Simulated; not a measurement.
## Si: single-point calculation

Si (slab, 8 atoms in the cell), computed with DFT PBE, scalar-relativistic, plane waves, PAW, PAW set soft_1, no spin polarisation.

The structure derives from a Materials Project entry. Figures and captions count atoms from 1; the log counts them from 0 in places.

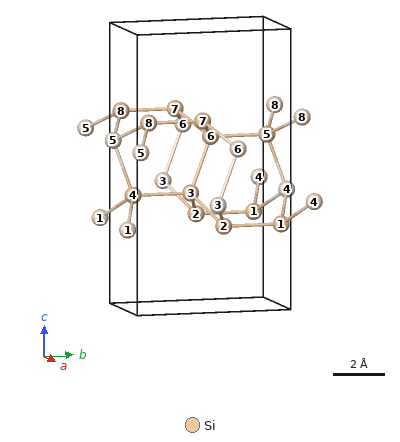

Fig. 1: The input geometry (ball-and-stick view of the cell of the calculation, with the vacuum cut short, seen slightly off an axis; neighbours outside the cell are drawn fainter; atoms are numbered from 1 in the order of the input).

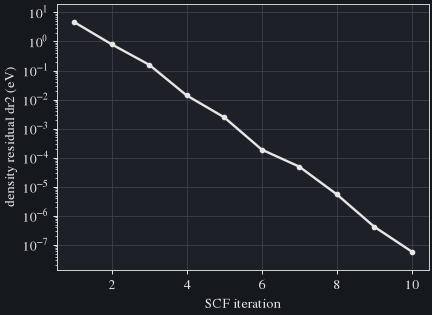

Fig. 2: Convergence of the self-consistent field: density residual dr2 against the SCF iteration. The residual falls at every step.

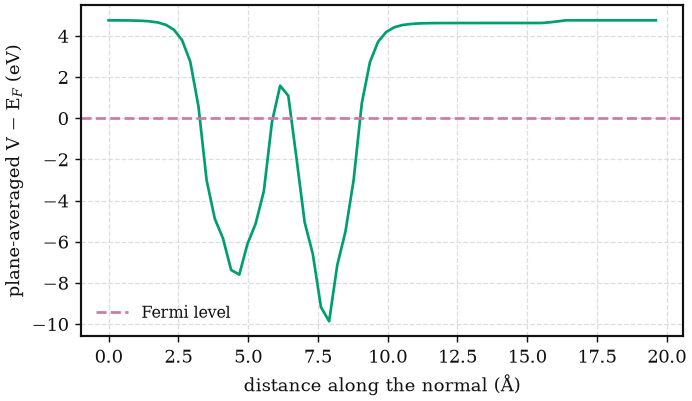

Fig. 3: Plane average of the electrostatic potential energy of an electron across the cell, from the Fermi level. The vacuum level lies 4.63 eV above the Fermi level on the upper side and 4.76 eV on the lower.

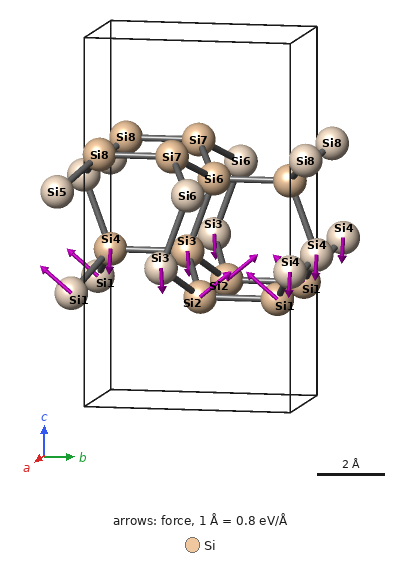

Fig. 4: Forces on the atoms as pink arrows (ball-and-stick view of the cell of the calculation, with the vacuum cut short, seen slightly off an axis; neighbours outside the cell are drawn fainter; atoms are numbered from 1 in the order of the input); the smallest are left out. The largest act on Si1, Si2 (1.01 eV/Å); Si3, Si4 (0.64 eV/Å). The geometry is not a stationary point of this energy.

The input and output of the run follow.

The input:
```yaml
crystal:
  lattice:
    - [3.8510822285, 0.0, 0.0]
    - [0.0, 6.3646810443, 0.0]
    - [0.0, 0.0, 19.7525435318]
  atoms:
    - { symbol: Si, position: [0.0, 0.9370679282, 0.2025055656] }
    - { symbol: Si, position: [0.0, 0.5629320718, 0.2025055656] }
    - { symbol: Si, position: [0.5, 0.4370679282, 0.2587875163] }
    - { symbol: Si, position: [0.5, 0.0629320718, 0.2587875163] }
    - { symbol: Si, position: [0.5, 0.9333044702, 0.3720589482] }
    - { symbol: Si, position: [0.5, 0.5666955298, 0.3720589482] }
    - { symbol: Si, position: [0.0, 0.4259907587, 0.4177964989] }
    - { symbol: Si, position: [0.0, 0.0740092413, 0.4177964989] }
basis:
  ecutwfc: 420
kpoints:
  mp_grid: { grid: [7, 4, 1] }
hamiltonian:
  xc: pbe
  pseudopotentials: { kind: paw, paw: { folder: soft_1 } }
scf:
  occupations: { method: gaussian, width: 0.05 }
output:
  forces: true
  eigenvalues: true
efield:
  axis: 3
  dipole_correction: true
  ramp_width: 0.04
```

Launch command:
```bash
dft run input.yaml --threads 2 --pin off --max-ram 6144MiB --backend cpu --events-out ev --progress --plain --runs-dir out
```

Output:
```
Engine: dft, x86_64-unknown-linux-gnu
Pseudopotentials: kind: paw
Pseudopotential: Si, paw, valence charge 4, recommended cutoff 420 eV (normal), [file]
Functional definition: PBE
  parameter kappa = 0.804
  parameter beta = 0.06672455060314922
  exchange = pbe_x(kappa = kappa, mu = beta*pi^2/3)
  correlation = pbe_c(beta = beta)
Crystal: 8 atoms, lattice volume = 484.153 Å³
Basis set: ecut = 420 eV, 9523 PW (Γ), exchange–correlation on 54×90×270 points (8 copies of the dense FFT grid, shifted against one another)
Bands: 24, of which v1, the nominal top of the filled ones, is band 16 counted from 1 (15 counted from 0)
Symmetry: 4 space group operations
Space group: Pmm2 (ITA 25), of the structure as read, at distance tolerance 7.9e-5 Å
k-points: 12 of 28
Non-local potential: Si, projectors of the file, l = 0: 2, l = 1: 2, l = 2: 1
PAW form: soft (Blöchl's): semilocal exchange-correlation on the pseudo side does not see the compensation charge
PAW one-centre angular grid: Si, 110 points (default); XC on 64 Gauss nodes
Initial density: superposition of atomic densities (neutral atoms: chi_scale 0, normalization atom)
Initial wavefunctions: pseudopotential atomic-orbital guess
Functional: x = pbe(κ = 0.804, μ = 0.2195149727645171), c = pbe(β = 0.06672455060314922)
SCF iter   1: F=—  HF=-5083.632525 eV  |F-HF|=—  |Δ(HF+E_count)|=         —  Δρ=2.57e-2  dr2=4.65e0  ethr=3.10e-3  p=-0.000 e·Å  D=-3.72e-8 V/Å  ΔV_dip=0.00 eV  dr2_dipole=6.74e-6  V_vac-E_F(+/−)=6.11/6.11 eV  ⟨swp⟩=12.2  Hψ=2399  notcnv=0  defer=2
efield: sawtooth ramp at fractional position 0.7902 (placed from the atoms, in the widest stretch of the axis that holds none; the zero of the levels goes with the place), width 0.0400; the density the first Hamiltonian is built on has a dipole p = -0.000 e·Å; the dipole correction subtracts the counter field D = -3.72e-8 V/Å, which shifts the + side's vacuum level by +0.00 eV against the − side's; the planar-averaged density in the ramp window peaks in size at 6.5e-8 e/Å³
preconditioner: auto → LDOS  [insulator: Δε(μ)=0.079 eV  Ē_g=7.407 eV  σ=0.050 eV  W_gap=0.51  n_scr=34 (ndim 8)  ℏωp=9.5 eV  f_vac=0.547  D(μ)=3.83/eV (n_scr^D=16)  ε∞_Penn≈2.7  β→1.0]
SCF iter   2: F=—  HF=-5082.646961 eV  |F-HF|=—  |Δ(HF+E_count)|=   9.86e-1  Δρ=9.18e-3  dr2=7.97e-1  ethr=3.10e-3  p=0.032 e·Å  D=1.20e-2 V/Å  ΔV_dip=-0.24 eV  dr2_dipole=2.79e-2  V_vac-E_F(+/−)=4.63/4.86 eV  ⟨swp⟩=4.1  Hψ=804  notcnv=0  defer=28
SCF iter   3: F=—  HF=-5082.531792 eV  |F-HF|=—  |Δ(HF+E_count)|=   1.15e-1  Δρ=2.97e-3  dr2=1.58e-1  ethr=2.49e-3  p=0.020 e·Å  D=7.65e-3 V/Å  ΔV_dip=-0.15 eV  dr2_dipole=7.04e-5  V_vac-E_F(+/−)=4.87/5.02 eV  ⟨swp⟩=3.1  Hψ=585  notcnv=0  defer=28
SCF iter   4: F=—  HF=-5082.499915 eV  |F-HF|=—  |Δ(HF+E_count)|=   3.19e-2  Δρ=9.68e-4  dr2=1.39e-2  ethr=4.95e-4  p=0.021 e·Å  D=8.01e-3 V/Å  ΔV_dip=-0.16 eV  dr2_dipole=2.36e-4  V_vac-E_F(+/−)=4.72/4.87 eV  ⟨swp⟩=3.3  Hψ=550  notcnv=0  defer=29
SCF iter   5: F=—  HF=-5082.497190 eV  |F-HF|=—  |Δ(HF+E_count)|=   2.72e-3  Δρ=3.18e-4  dr2=2.46e-3  ethr=4.35e-5  p=0.020 e·Å  D=7.56e-3 V/Å  ΔV_dip=-0.15 eV  dr2_dipole=2.34e-4  V_vac-E_F(+/−)=4.66/4.81 eV  ⟨swp⟩=2.1  Hψ=454  notcnv=0  defer=29
SCF iter   6: F=—  HF=-5082.497045 eV  |F-HF|=—  |Δ(HF+E_count)|=   1.44e-4  Δρ=1.02e-4  dr2=1.91e-4  ethr=7.68e-6  p=0.019 e·Å  D=7.27e-3 V/Å  ΔV_dip=-0.14 eV  dr2_dipole=4.43e-5  V_vac-E_F(+/−)=4.63/4.77 eV  ⟨swp⟩=2.2  Hψ=429  notcnv=0  defer=29
SCF iter   7: F=—  HF=-5082.497053 eV  |F-HF|=—  |Δ(HF+E_count)|=   7.63e-6  Δρ=4.66e-5  dr2=4.95e-5  ethr=5.98e-7  p=0.019 e·Å  D=7.02e-3 V/Å  ΔV_dip=-0.14 eV  dr2_dipole=1.42e-5  V_vac-E_F(+/−)=4.63/4.76 eV  ⟨swp⟩=2.0  Hψ=400  notcnv=0  defer=29
SCF iter   8: F=—  HF=-5082.497017 eV  |F-HF|=—  |Δ(HF+E_count)|=   3.66e-5  Δρ=1.57e-5  dr2=5.52e-6  ethr=1.55e-7  p=0.018 e·Å  D=6.85e-3 V/Å  ΔV_dip=-0.14 eV  dr2_dipole=2.28e-6  V_vac-E_F(+/−)=4.62/4.76 eV  ⟨swp⟩=2.3  Hψ=420  notcnv=0  defer=29
SCF iter   9: F=—  HF=-5082.497017 eV  |F-HF|=—  |Δ(HF+E_count)|=   6.75e-7  Δρ=4.51e-6  dr2=4.24e-7  ethr=1.73e-8  p=0.018 e·Å  D=6.76e-3 V/Å  ΔV_dip=-0.13 eV  dr2_dipole=1.33e-7  V_vac-E_F(+/−)=4.62/4.76 eV  ⟨swp⟩=2.6  Hψ=431  notcnv=0  defer=29
SCF iter  10: F=-5082.497017 eV  HF=-5082.497017 eV  |F-HF|=1.20e-8  |Δ(HF+E_count)|=   1.49e-7  Δρ=1.75e-6  dr2=5.91e-8  ethr=3.13e-10  p=0.018 e·Å  D=6.73e-3 V/Å  ΔV_dip=-0.13 eV  dr2_dipole=1.99e-8  V_vac-E_F(+/−)=4.63/4.76 eV  ⟨swp⟩=17.1  Hψ=2078  notcnv=0
SCF 1 converged in 10 iterations: F = -5082.497017 eV  dr2 = 5.91e-8
  greatest PAW one-centre occupation: 0.648 electrons in one spin orbital (limit 2), on the Si atom at site 1 (counted from 0), in its partial waves of l = 0
SCF converged after 10 iterations
Free energy (F): -5082.497017 eV
Harris-Foulkes:  -5082.497017 eV  (|F-HF|=1.20e-8)
Internal energy: -5082.491558 eV  (E = F + TS)
E sigma→0 (E₀):  -5082.494288 eV
Entropy (-TS):   -0.005460 eV (-0.682 meV/atom)
Fermi energy:    -1.083801 eV
Dipole field:    D = 0.006609 V/Å  (p = 0.017684 e·Å, saw-weighted, corrected)
Work function:   Φ+ = 4.6265 eV   Φ− = 4.7571 eV
Levels:          The Fermi level and band energies are counted from a zero that moves with the ramp; work functions are not
--- Per-component energies (eV) ---
  E_band       = -187.291209
  E_kinetic    = 316.403273
  E_local      = -6050.265231  (includes V_loc(G=0)·N_el)
  E_nonlocal   = 181.846665
  E_hartree    = 2875.381158
  E_xc         = -446.212526
  E_vxc        = -374.429952  (∫ρ·V_xc dr)
  E_paw        = -4091.351105  (= ΣΔE_a)
  E_vpaw       = -11.601175  (= ΣTr[D̂ρ^β])
  E_aug_tail   = 0.000312  (compensation charges beyond the density's cutoff)
  E_efield     = 0.000058  (sawtooth field / dipole correction)
  E_vefield    = -0.010896  (∫n·V_field dr)
  E_ewald      = 2131.705838
  E_smearing   = -0.005460  (= −TS)
  E_closure    = 0.000000  (closes the sum)
  Σ components = -5082.497017   (vs F -5082.497017, Δ=0.00e0)
--- Forces (eV/Å), atoms counted from 1 ---
  atom   1  Si     0.00000000    -0.77554312     0.65015523
  atom   2  Si     0.00000000     0.77554312     0.65015523
  atom   3  Si     0.00000000     0.03764126    -0.63713289
  atom   4  Si     0.00000000    -0.03764126    -0.63713289
  atom   5  Si     0.00000000     0.00763716    -0.00426703
  atom   6  Si     0.00000000    -0.00763716    -0.00426703
  atom   7  Si     0.00000000    -0.05256891    -0.00871792
  atom   8  Si     0.00000000     0.05256891    -0.00871792
  max |Σ_I F_I| component: 7.48e-5 eV/Å
--- Band table (eV; the first three rows and the last of 12) ---
  k-point 0: bands = ["-12.6158", "-11.3154", "-10.3039", "-8.9297", "-8.2821", "-7.8293", "-5.2709", "-4.8660", "-3.7467", "-3.4872", "-2.7416", "-2.2997", "-2.1580", "-1.9665", "-1.2133", "-1.0569", "-0.8030", "0.0855", "0.5783", "1.0213", "1.8297", "1.9374", "1.9441", "2.0938"]
  k-point 1: bands = ["-12.4175", "-11.1255", "-10.9525", "-9.6954", "-7.4750", "-6.9508", "-5.5125", "-4.7153", "-3.5841", "-3.2270", "-3.0059", "-2.5865", "-2.5023", "-2.1573", "-1.5480", "-1.2323", "-0.7582", "0.2352", "0.4751", "0.5862", "1.2162", "1.7755", "2.0724", "2.4353"]
  k-point 2: bands = ["-11.8774", "-11.7938", "-10.6155", "-10.5065", "-6.6107", "-6.4904", "-5.1115", "-5.0840", "-3.4006", "-3.3453", "-3.1676", "-3.0788", "-2.2371", "-2.1635", "-2.1181", "-2.0154", "-0.3478", "-0.0890", "0.7021", "0.8928", "1.1027", "1.3777", "2.0383", "2.0906"]
  k-point 11: bands = ["-10.4943", "-10.4328", "-9.7039", "-9.2791", "-8.0475", "-8.0353", "-7.3266", "-7.3091", "-4.0648", "-3.9515", "-3.5248", "-3.4835", "-3.1607", "-3.0923", "-1.9617", "-1.5234", "-0.9210", "-0.7029", "0.5915", "0.7471", "1.2276", "1.3905", "2.1904", "2.1969"]
```

Results in brief:

- outcome: converged
- electrons treated: 32
- free energy: −5082.4970 eV
- work function, top face: 4.63 eV
- work function, bottom face: 4.76 eV
- Fermi energy: −1.084 eV
- gap on the k-point mesh: none (metallic)
- work function (upper face): 4.63 eV
- largest force (length of the vector): 1.012 eV/Å
- hardware: 2 threads of Intel Xeon (Sapphire Rapids), 32 GiB of memory available, shared host
- wall time: 7.1 s (CPU time 14 s)
- peak memory: 0.61 GiB
